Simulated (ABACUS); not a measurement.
**Run report: V, geometry relaxation (part 1 of 2)**

- system: V (1 atom in the cell)
- method: Kohn-Sham DFT of a periodic cell, r2SCAN, SG15 ONCV 1.2 PBE, spin-polarised (ABACUS 3.10.1)

The structure derives from an entry of the Crystallography Open Database.

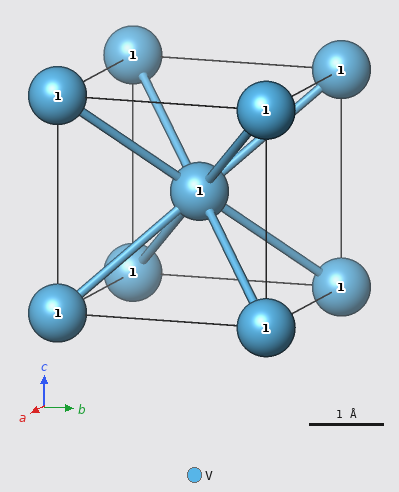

*The starting structure (ball-and-stick view of the cell 2 times as large as that of the calculation, set on its symmetry axes, seen slightly off an axis; atoms are numbered from 1 in the order of the input).*

Input file
```python
"""ABACUS run from a structure file: ASE reads it, the script writes STRU, KPT and INPUT."""
import re
import subprocess
from ase.io import read
from ase.units import Bohr

atoms = read("V.cif")
atoms = atoms[(-atoms.numbers).argsort(kind="stable")]  # ABACUS lists atoms element by element
pseudo = {'V': 'V_ONCV_PBE-1.2.upf'}
orbital = {}
magmoms = [2.0]
kmesh = [8, 8, 8]
params = {
    'suffix': 'V',
    'calculation': 'cell-relax',
    'basis_type': 'pw',
    'pseudo_dir': './',
    'symmetry': 1,
    'dft_functional': 'MGGA_X_R2SCAN+MGGA_C_R2SCAN',
    'ecutwfc': 97,
    'pseudo_rcut': 10,
    'nspin': 2,
    'nbands': 12,
    'ks_solver': 'dav',
    'smearing_method': 'fd',
    'smearing_sigma': 0.00367493,
    'scf_thr': 1e-08,
    'scf_nmax': 100,
    'mixing_type': 'broyden',
    'mixing_beta': 0.4,
    'cal_force': 1,
    'cal_stress': 1,
    'mixing_tau': 1,
    'relax_nmax': 60,
    'force_thr_ev': 0.02,
    'relax_method': 'cg',
    'out_stru': 1,
    'stress_thr': 1,
    'kpar': 4,
}

symbols = atoms.get_chemical_symbols()
elements = list(dict.fromkeys(symbols))
lines = ["ATOMIC_SPECIES"] + [f"{e} {atoms.get_masses()[symbols.index(e)]:.4f} {pseudo[e]}" for e in elements]
if orbital:
    lines += ["", "NUMERICAL_ORBITAL"] + [orbital[e] for e in elements]
lines += ["", "LATTICE_CONSTANT", f"{1 / Bohr:.10f}", "", "LATTICE_VECTORS"]
lines += [" ".join(f"{x:.10f}" for x in v) for v in atoms.cell]
lines += ["", "ATOMIC_POSITIONS", "Direct"]
for e in elements:
    lines += ["", e, "0.0", str(symbols.count(e))]
    for i, p in enumerate(atoms.get_scaled_positions(wrap=False)):
        if symbols[i] == e:
            mag = "" if magmoms is None else " mag " + " ".join(str(x) for x in (magmoms[i] if isinstance(magmoms[i], list) else [magmoms[i]]))
            lines.append(" ".join(f"{x:.10f}" for x in p) + " 1 1 1" + mag)
open("STRU", "w").write("\n".join(lines) + "\n")
open("KPT", "w").write("K_POINTS\n0\nGamma\n%d %d %d 0 0 0\n" % tuple(kmesh))
open("INPUT", "w").write("INPUT_PARAMETERS\n" + "".join(f"{k:<20s}{v}\n" for k, v in params.items()))

done = subprocess.run(['mpirun', '-np', '4', 'abacus'])
if done.returncode:
    raise SystemExit(done.returncode)
log = open("OUT.V/running_cell-relax.log").read()
print("final energy (eV):", re.findall(r"FINAL_ETOT_IS (\S+)", log))
```

File V.cif
```
data_V
_cell_length_a 2.62293114
_cell_length_b 2.62293114
_cell_length_c 2.62293114
_cell_angle_alpha 109.47122063
_cell_angle_beta 109.47122063
_cell_angle_gamma 109.47122063
_space_group_name_H-M_alt 'P1'
_space_group_name_Hall 'P 1'
_space_group_IT_number 1
loop_
_space_group_symop_operation_xyz
'x,y,z'
loop_
_atom_site_label
_atom_site_type_symbol
_atom_site_symmetry_multiplicity
_atom_site_Wyckoff_symbol
_atom_site_fract_x
_atom_site_fract_y
_atom_site_fract_z
_atom_site_occupancy
V1 V 1 a 0.0000000000 0.0000000000 0.0000000000 1
```

File INPUT
```
INPUT_PARAMETERS
suffix              V
calculation         cell-relax
basis_type          pw
pseudo_dir          ./
symmetry            1
dft_functional      MGGA_X_R2SCAN+MGGA_C_R2SCAN
ecutwfc             97
pseudo_rcut         10
nspin               2
nbands              12
ks_solver           dav
smearing_method     fd
smearing_sigma      0.00367493
scf_thr             1e-08
scf_nmax            100
mixing_type         broyden
mixing_beta         0.4
cal_force           1
cal_stress          1
mixing_tau          1
relax_nmax          60
force_thr_ev        0.02
relax_method        cg
out_stru            1
stress_thr          1
kpar                4
```

File STRU
```
ATOMIC_SPECIES
V 50.9415 V_ONCV_PBE-1.2.upf

LATTICE_CONSTANT
1.8897261258

LATTICE_VECTORS
2.6229311400 0.0000000000 0.0000000000
-0.8743103798 2.4729231943 0.0000000000
-0.8743103798 -1.2364615967 2.1416143081

ATOMIC_POSITIONS
Direct

V
0.0
1
0.0000000000 0.0000000000 0.0000000000 1 1 1 mag 2.0
```

File KPT
```
K_POINTS
0
Gamma
8 8 8 0 0 0
```

Hardware: 4 threads of AMD EPYC (Zen 3), 16 GiB of memory available, shared host.

Launch command:
```bash
OMP_NUM_THREADS=1 python run_abacus.py > log
```

Log
```
ABACUS v3.10.1

               Atomic-orbital Based Ab-initio Computation at UStc

 ------------------------------------------------------------------------------------

 READING GENERAL INFORMATION
                           global_out_dir = OUT.V/
                           global_in_card = INPUT
                               pseudo_dir = ./
                              orbital_dir =
                                    DSIZE = 4
                                    GSIZE = 1

 READING UNITCELL INFORMATION
                                    ntype = 1
                  lattice constant (Bohr) = 1.88973
              lattice constant (Angstrom) = 1

 READING ATOM TYPE 1
                               atom label = V
                      L=0, number of zeta = 1
                      L=1, number of zeta = 1
                      L=2, number of zeta = 1
             number of atom for this type = 1
               magnetization of element 1 = 2

                        TOTAL ATOM NUMBER = 1
DIRECT COORDINATES
    atom                   x                   y                   z     mag                  vx                  vy                  vz
taud_V1            0.0000000000        0.0000000000        0.0000000000  2.0000        0.0000000000        0.0000000000        0.0000000000

                          Volume (Bohr^3) = 93.7423
                             Volume (A^3) = 13.8912

 Lattice vectors: (Cartesian coordinate: in unit of a_0)
             +2.62293                  +0                  +0
             -0.87431            +2.47292                  +0
             -0.87431            -1.23646            +2.14161
 Reciprocal vectors: (Cartesian coordinate: in unit of 2 pi/a_0)
            +0.381253           +0.134793           +0.233469
                   -0            +0.40438           +0.233469
                   +0                  -0           +0.466937
 The esolver type has been set to : ksdft_pw

                PAO radial cut off (Bohr) = 10

 Read in pseudopotential file is V_ONCV_PBE-1.2.upf
                     pseudopotential type = NC
          exchange-correlation functional = PBE
                 nonlocal core correction = 0
                        valence electrons = 13
                                     lmax = 2
                           number of zeta = 0
                     number of projectors = 6
                           L of projector = 0
                           L of projector = 0
                           L of projector = 1
                           L of projector = 1
                           L of projector = 2
                           L of projector = 2
 XC functional updated to : MGGA_X_R2SCAN+MGGA_C_R2SCAN
          exchange-correlation functional = MGGA_X_R2SCAN+MGGA_C_R2SCAN
     initial pseudo atomic orbital number = 0
 The readin total magnetization is 2

 SETUP THE ELECTRONS NUMBER
             electron number of element V = 13
       total electron number of element V = 13
            AUTOSET number of electrons:  = 13
                           occupied bands = 7
                                   NBANDS = 12
                                   NLOCAL = 9

%%%%%%%%%%%%%%%%%%%%%%%%%%%%%%%%%%%%%%%%%%%%%%%%%%%%%%%%%%%%%%%%%%%%%%%%%%%%%%%%%%%%%%%%%%%%%%%%%%%%%%%%%%
 Warning: the number of valence electrons in pseudopotential > 5 for V: [Ar] 3d3 4s2
 Pseudopotentials with additional electrons can yield (more) accurate outcomes, but may be less efficient.
 If you're confident that your chosen pseudopotential is appropriate, you can safely ignore this warning.
%%%%%%%%%%%%%%%%%%%%%%%%%%%%%%%%%%%%%%%%%%%%%%%%%%%%%%%%%%%%%%%%%%%%%%%%%%%%%%%%%%%%%%%%%%%%%%%%%%%%%%%%%%

 SETUP THE PLANE WAVE BASIS
 energy cutoff for charge/potential (unit:Ry) = 388
            fft grid for charge/potential = [ 32, 32, 32 ]
                        fft grid division = [ 1, 1, 1 ]
        big fft grid for charge/potential = [ 32, 32, 32 ]
                                     nbxx = 32768
                                     nrxx = 32768

 SETUP PLANE WAVES FOR CHARGE/POTENTIAL
                    number of plane waves = 12017
                         number of sticks = 709

 PARALLEL PW FOR CHARGE/POTENTIAL
     PROC   COLUMNS(POT)             PW
        1            709          12017
 --------------- sum -------------------
        1            709          12017
                            number of |g| = 199
                                  max |g| = 34.8849
                                  min |g| = 0

----------- Double Check Mixing Parameters Begin ------------
mixing_type: broyden
mixing_beta: 0.4
mixing_gg0: 1
mixing_gg0_min: 0.1
mixing_beta_mag: 1.6
mixing_gg0_mag: 0
mixing_ndim: 8
----------- Double Check Mixing Parameters End ------------

 LATTICE VECTORS: (CARTESIAN COORDINATE: IN UNIT OF A0)
             +2.62293                  +0                  +0
             -0.87431            +2.47292                  +0
             -0.87431            -1.23646            +2.14161
                       right hand lattice = 1
                                   NORM_A = 2.62293
                                   NORM_B = 2.62293
                                   NORM_C = 2.62293
                           ALPHA (DEGREE) = 109.471
                           BETA  (DEGREE) = 109.471
                           GAMMA (DEGREE) = 109.471

 The lattice vectors have been changed (STRU_SIMPLE.cif)

(for optimal symmetric configuration:)
                             BRAVAIS TYPE = 2
                     BRAVAIS LATTICE NAME = 02. Cubic I (body-centered)
                                    ibrav = 2
                                    IBRAV = 2
                                  BRAVAIS = BODY CENTERED CUBIC
                       LATTICE CONSTANT A = 3.0287
Original cell was already a primitive cell.
                        ROTATION MATRICES = 48
              PURE POINT GROUP OPERATIONS = 48
                   SPACE GROUP OPERATIONS = 48
                              POINT GROUP = O_h
               POINT GROUP IN SPACE GROUP = O_h

 SETUP K-POINTS
                                    nspin = 2
                   Input type of k points = Monkhorst-Pack(Gamma)
                                   nkstot = 512
                       right hand lattice = 1
(for reciprocal lattice: )
                             BRAVAIS TYPE = 3
                     BRAVAIS LATTICE NAME = 03. Cubic F (face-centered)
                                    ibrav = 3
                       right hand lattice = 1
(for k-lattice: )
                             BRAVAIS TYPE = 3
                     BRAVAIS LATTICE NAME = 03. Cubic F (face-centered)
                                    ibrav = 3
                       right hand lattice = 1
                        ROTATION MATRICES = 48
                               nkstot_ibz = 29
K-POINTS REDUCTION ACCORDING TO SYMMETRY
     IBZ    DIRECT_X    DIRECT_Y    DIRECT_Z  WEIGHT  ibz2bz
       1  0.00000000  0.00000000  0.00000000  0.0020       0
       2 -0.12500000  0.12500000  0.00000000  0.0234       1
       3 -0.25000000  0.25000000  0.00000000  0.0234       2
       4 -0.37500000  0.37500000  0.00000000  0.0234       3
       5  0.50000000  0.50000000  0.00000000  0.0117       4
       6 -0.25000000  0.12500000  0.12500000  0.0469       9
       7 -0.12500000  0.37500000 -0.25000000  0.0938      10
       8  0.50000000  0.37500000  0.12500000  0.0938      11
       9  0.50000000  0.25000000  0.25000000  0.0469      18
      10  0.37500000  0.37500000  0.25000000  0.0469      19
      11 -0.12500000  0.37500000 -0.12500000  0.0156      73
      12  0.50000000  0.25000000  0.12500000  0.0469      74
      13  0.37500000  0.37500000  0.12500000  0.0234      75
      14 -0.12500000  0.12500000  0.12500000  0.0117      79
      15  0.37500000  0.25000000  0.25000000  0.0469      82
      16 -0.25000000  0.12500000  0.25000000  0.0469      86
      17 -0.37500000  0.37500000  0.12500000  0.0469      93
      18 -0.37500000  0.25000000  0.25000000  0.0469      94
      19  0.50000000  0.50000000  0.12500000  0.0234     100
      20  0.50000000  0.37500000  0.25000000  0.0938     101
      21  0.37500000  0.37500000  0.37500000  0.0156     109
      22  0.25000000  0.25000000  0.25000000  0.0039     146
      23  0.25000000  0.25000000 -0.25000000  0.0117     150
      24 -0.37500000  0.37500000  0.25000000  0.0469     157
      25  0.50000000  0.50000000  0.25000000  0.0234     164
      26  0.50000000  0.37500000  0.37500000  0.0469     165
      27 -0.37500000  0.37500000  0.37500000  0.0117     221
      28  0.50000000  0.50000000  0.37500000  0.0234     228
      29  0.50000000  0.50000000  0.50000000  0.0020     292

                               nkstot now = 29
[... K-POINTS DIRECT COORDINATES: 29 rows ...]

           k-point number in this process = 8
       minimum distributed K point number = 7
[... stars of the k points ...]
                             nks(nspin=2) = 16
                          nkstot(nspin=2) = 58

[... K-POINTS CARTESIAN COORDINATES: 16 rows ...]

[... K-POINTS DIRECT COORDINATES: 16 rows ...]

 SETUP PLANE WAVES FOR WAVE FUNCTIONS
     energy cutoff for wavefunc (unit:Ry) = 97
              fft grid for wave functions = [ 32, 32, 32 ]
                    number of plane waves = 2171
                         number of sticks = 229

 PARALLEL PW FOR WAVE FUNCTIONS
     PROC   COLUMNS(POT)             PW
        1            229           2171
 --------------- sum -------------------
        1            229           2171

 SETUP NONLOCAL PSEUDOPOTENTIALS IN PLANE WAVE BASIS
 V non-local projectors:
 projector 1 L=0
 projector 2 L=0
 projector 3 L=1
 projector 4 L=1
 projector 5 L=2
 projector 6 L=2
      TOTAL NUMBER OF NONLOCAL PROJECTORS = 18

 Init Non-Local PseudoPotential table :
 Init Non-Local-Pseudopotential done.

                                     npwx = 1520

 -------------------------------------------
 STEP OF RELAXATION : 1
 -------------------------------------------
                                 init_chg = atomic

 PW ALGORITHM --------------- ION=   1  ELEC=   1--------------------------------
          total magnetism (Bohr mag/cell) = 1.00821
       absolute magnetism (Bohr mag/cell) = 1.00821
                        nelec for spin up = 7.0041
                      nelec for spin down = 5.9959

 Density error is 0.14699990051
                          Error Threshold = 0.01
----------------------------------------------------------
     Energy           Rydberg                 eV
----------------------------------------------------------
 E_KohnSham     -142.1573812664      -1934.1503979817
 E_Harris       -144.9294167241      -1971.8658752649
 E_Fermi        1.2749984776         17.3472442373
----------------------------------------------------------

 PW ALGORITHM --------------- ION=   1  ELEC=   2--------------------------------
          total magnetism (Bohr mag/cell) = 0.559718289287
       absolute magnetism (Bohr mag/cell) = 0.583351392099
                        nelec for spin up = 6.77985914464
                      nelec for spin down = 6.22014085536

 Density error is 0.0105229866299
                          Error Threshold = 0.00113076846546
----------------------------------------------------------
     Energy           Rydberg                 eV
----------------------------------------------------------
 E_KohnSham     -142.1977775537      -1934.7000176675
 E_Harris       -142.7101135839      -1941.6707069681
 E_Fermi        1.2094773256         16.4557832294
----------------------------------------------------------

 PW ALGORITHM --------------- ION=   1  ELEC=   3--------------------------------
          total magnetism (Bohr mag/cell) = 0.624629752022
       absolute magnetism (Bohr mag/cell) = 0.624893322377
                        nelec for spin up = 6.81231487601
                      nelec for spin down = 6.18768512399

 Density error is 0.00130836090012
                          Error Threshold = 8.09460509994e-05
----------------------------------------------------------
     Energy           Rydberg                 eV
----------------------------------------------------------
 E_KohnSham     -142.2162189219      -1934.9509253529
 E_Harris       -142.2172698224      -1934.9652235884
 E_Fermi        1.2000588657         16.3276385092
----------------------------------------------------------

 PW ALGORITHM --------------- ION=   1  ELEC=   4--------------------------------
          total magnetism (Bohr mag/cell) = 0.621200922227
       absolute magnetism (Bohr mag/cell) = 0.621624684924
                        nelec for spin up = 6.81060046111
                      nelec for spin down = 6.18939953889

 Density error is 0.000299726937116
                          Error Threshold = 1.00643146163e-05
----------------------------------------------------------
     Energy           Rydberg                 eV
----------------------------------------------------------
 E_KohnSham     -142.2262256214      -1935.0870734844
 E_Harris       -142.1876763252      -1934.5625834022
 E_Fermi        1.1947345550         16.2551975452
----------------------------------------------------------

 PW ALGORITHM --------------- ION=   1  ELEC=   5--------------------------------
          total magnetism (Bohr mag/cell) = 0.610271838178
       absolute magnetism (Bohr mag/cell) = 0.611069755216
                        nelec for spin up = 6.80513591909
                      nelec for spin down = 6.19486408091

 Density error is 5.21539858991e-05
                          Error Threshold = 2.30559182397e-06
----------------------------------------------------------
     Energy           Rydberg                 eV
```

Hardware: 4 MPI ranks of AMD EPYC 7R43 (Zen 3).
